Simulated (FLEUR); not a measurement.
# Energy of Ta along an even scaling of the cell

System: Ta (Fm-3m, 1 atom in the cell).
Method: Kohn-Sham DFT of a periodic cell, PBE, all-electron, no spin polarisation (FLEUR MaX-R8.1 (later development tree)).

The 7 runs differ only in the geometry, by an even scaling of the cell at fixed fractional positions. The structure derives from an entry of the Crystallography Open Database.

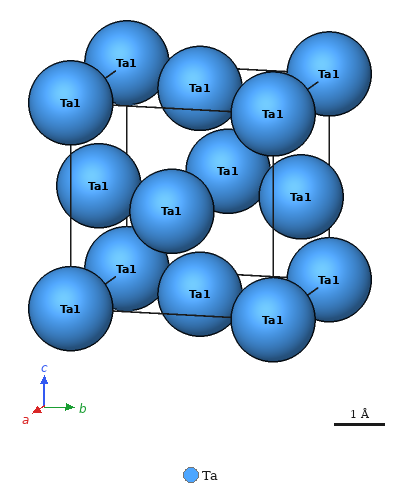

Figure 1. The structure of run 4 (spheres-only view of the cell 4 times as large as that of the calculation, set on its symmetry axes, seen slightly off an axis; atoms are numbered from 1 in the order of the input).

## Input of run 4
```
<?xml version="1.0" encoding="UTF-8" standalone="no"?>
<fleurInput fleurInputVersion="0.39">
   <comment>
      Ta                                                                                                  
   </comment>
   <calculationSetup>
      <cutoffs Kmax="3.8" Gmax="11.8" GmaxXC="11.8" numbands="0"/>
      <scfLoop itmax="60" minDistance="0.00001" maxIterBroyd="15" imix="Anderson" alpha="0.05" precondParam="0.0" spinf="2.0" sdNocoIR="T"/>
      <coreElectrons ctail="T" frcor="F" kcrel="0" coretail_lmax="0"/>
      <xcFunctional name="pbe" relativisticCorrections="F"/>
      <magnetism jspins="1"/>
      <soc l_soc="F" theta="0.0" phi="0.0" spav="F"/>
      <expertModes spex="0" secvar="F"/>
      <geometryOptimization l_f="T" forcealpha="1.0" forcemix="BFGS" epsdisp="0.0005" epsforce="0.0002"/>
      <ldaU l_linMix="F" mixParam="0.05" spinf="1.0"/>
   </calculationSetup>
   <cell>
      <bzIntegration valenceElectrons="27.0" mode="hist" fermiSmearingEnergy="0.00183747">
         <kPointListSelection listName="default-1"/>
         <!-- k-points included here -->
         <xi:include xmlns:xi="http://www.w3.org/2001/XInclude" href="kpts.xml"> </xi:include>
      </bzIntegration>
      <!-- symmetry operations included here -->
      <xi:include xmlns:xi="http://www.w3.org/2001/XInclude" href="sym.xml"> </xi:include>
      <bulkLattice scale="1.0">
         <bravaisMatrix>
            <row-1>    0.0000000000000000     3.9873221229059994     3.9873221229059994</row-1>
            <row-2>    3.9873221229059994     0.0000000000000000     3.9873221229059994</row-2>
            <row-3>    3.9873221229059994     3.9873221229059994     0.0000000000000000</row-3>
         </bravaisMatrix>
      </bulkLattice>
   </cell>
   <atomSpecies>
      <species name="Tantalum (Ta)" element="Ta" atomicNumber="73">
         <mtSphere radius="2.56" gridPoints="863" logIncrement="0.015"/>
         <atomicCutoffs lmax="10" lnonsphr="8"/>
         <electronConfig flipSpins="F">
            <coreConfig>(1s1/2) (2s1/2) (2p1/2) (2p3/2) (3s1/2) (3p1/2) (3p3/2) (4s1/2) (3d3/2) (3d5/2) (4p1/2) (4p3/2) (4d3/2) (4d5/2)</coreConfig>
            <valenceConfig>(5s1/2) (5p1/2) (5p3/2) (6s1/2) (4f5/2) (4f7/2) (5d3/2) (5d5/2)</valenceConfig>
            <stateOccupation state="(5d3/2)" spinUp="0.600000" spinDown="0.600000"/>
            <stateOccupation state="(5d5/2)" spinUp="0.900000" spinDown="0.900000"/>
         </electronConfig>
         <energyParameters s="6" p="6" d="5" f="4"/>
         <lo type="SCLO" l="0" n="5" eDeriv="0"/>
         <lo type="SCLO" l="1" n="5" eDeriv="0"/>
         <lo type="SCLO" l="2" n="5" eDeriv="2"/>
         <lo type="SCLO" l="3" n="4" eDeriv="2"/>
      </species>
   </atomSpecies>
   <atomGroups>
      <atomGroup species="Tantalum (Ta)">
         <relPos label="                   1">.0000000000 .0000000000 .0000000000</relPos>
         <force calculate="T" relaxXYZ="TTT"/>
      </atomGroup>
   </atomGroups>
   <output dos="F" band="F" slice="F">
      <checks vchk="F" cdinf="F"/>
      <bandDOS minEnergy="-.5*Htr" maxEnergy="0.5*Htr" sigma="0.015" storeEVData="T"/>
      <vacuumDOS vacdos="F" integ="F" star="F" nstars="0" locx1="0.0" locy1="0.0" locx2="0.0" locy2="0.0" nstm="0" tworkf="0.0"/>
      <unfoldingBand unfoldBand="F" supercellX="1" supercellY="1" supercellZ="1"/>
      <plotting iplot="0" polar="F">
         <plot TwoD="T" vec1="  1.0  0.0  0.0" vec2="  0.0  1.0  0.0" vec3="  0.0  0.0  1.0" zero="  0.0  0.0  0.0" file="plot"/>
      </plotting>
      <chargeDensitySlicing numkpt="0" minEigenval="0.0" maxEigenval="0.0" nnne="0" pallst="F"/>
      <specialOutput eonly="F"/>
      <moessbauerParams electricFieldGradient="T" isomerShift="T" coreHyperfine="T" valenceHyperfine="T"/>
      <magneticCircularDichroism mcd="F" energyLo="-10.0" energyUp="0.0"/>
   </output>
  <!-- We include the file relax.xml here to enable relaxations (see documentation) -->
  <xi:include xmlns:xi="http://www.w3.org/2001/XInclude" href="relax.xml"> <xi:fallback/> </xi:include>
</fleurInput>
```

Command:
```bash
inpgen -f crystal.txt -profile fastHighL; fleur_MPI
```

Run 6 has the same physical settings and fractional positions; its lattice vectors (Å) are:
```
   0.000000    2.137766    2.137766
   2.137766    0.000000    2.137766
   2.137766    2.137766    0.000000
```

## Results, with one run withheld

```csv
run,volume per atom (Å³),"free energy per atom, from the lowest run given (meV)"
1,17.661,49.77
2,18.036,22.89
3,18.412,6.38
4,18.788,0.00
5,19.164,2.46
6,19.539,?
7,19.915,31.23
```

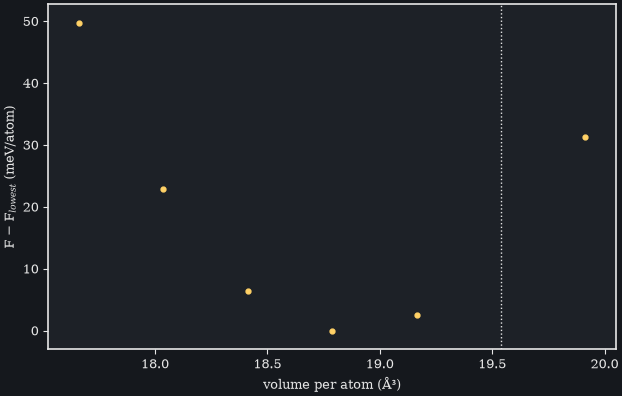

Figure 2. Free energy per atom of the runs given; the dotted line marks run 6.

Fit the runs given and predict run 6.

A cubic polynomial in V^(−2/3) (the Birch–Murnaghan form), fitted to the 6 runs given, misses them by at most 0.10 meV per atom. With x = V^(−2/3) − 0.14225 Å⁻², it reads F = 1.4335 + 2875.9 x + 1.2444e+06 x² − 2.1775e+06 x³ (meV per atom). At run 6 it gives 13.08 meV per atom, and the run itself gives 13.24. The fit has its minimum at 18.868 Å³ per atom, where V d²F/dV² gives 188 GPa: the bulk modulus at this level, since symmetry fixes the shape and the positions.

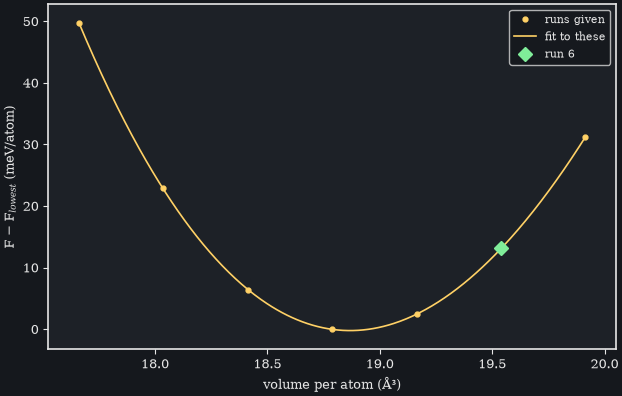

Figure 3. The fit and the withheld run.

## Output (run 6)
```
Welcome to FLEUR        (www.flapw.de)
      MaX-Release 8.1          (www.max-centre.eu)

 ========== k-point set info ==========
 Selected k-point list: default-1
 k-point list type: mesh
 11 x 11 x 11
 Number of k points: 56

 ------------Calculation Setup---------------------------
 Number of MPI-tasks      :            1
 Number of PE/node        :            1
 Number of OMP-threads    :            1
 Most efficient MPI parallelization for:
           1           2           4           7           8          14          28          56
 Additional eigenvalue parallelization possible
 Number of basis functions:          157
 Approximate size of matrices (H+S) per k-point:         0.000 GB
 --------------------------------------------------------

 Iteration:     1   Distance:      10.41830601 me/bohr^3

 Iteration:     2   Distance:       9.45625843 me/bohr^3

 Iteration:     3   Distance:       5.00891182 me/bohr^3

 Iteration:     4   Distance:       1.31910237 me/bohr^3

 Iteration:     5   Distance:       1.20564796 me/bohr^3

 Iteration:     6   Distance:       0.22326364 me/bohr^3

 Iteration:     7   Distance:       0.21499852 me/bohr^3

 Iteration:     8   Distance:       0.02659772 me/bohr^3

 Iteration:     9   Distance:       0.02714974 me/bohr^3

 Iteration:    10   Distance:       0.00615782 me/bohr^3

 Iteration:    11   Distance:       0.00026165 me/bohr^3

 Iteration:    12   Distance:       0.00009360 me/bohr^3

 Iteration:    13   Distance:       0.00000215 me/bohr^3

 ********************************************************************
 Run finished successfully
 Stop message:
   all done
 ********************************************************************
```

Notes: Spin–orbit coupling is left out, which matters for Ta.

Wall-clock times: PBE equation of state (6 runs), 9.9 to 11 s each; PBE single point, 22 s. They ran on one thread of Arm Neoverse V1. Each time covers all that its run computed. The hosts were shared, so the times are rough.
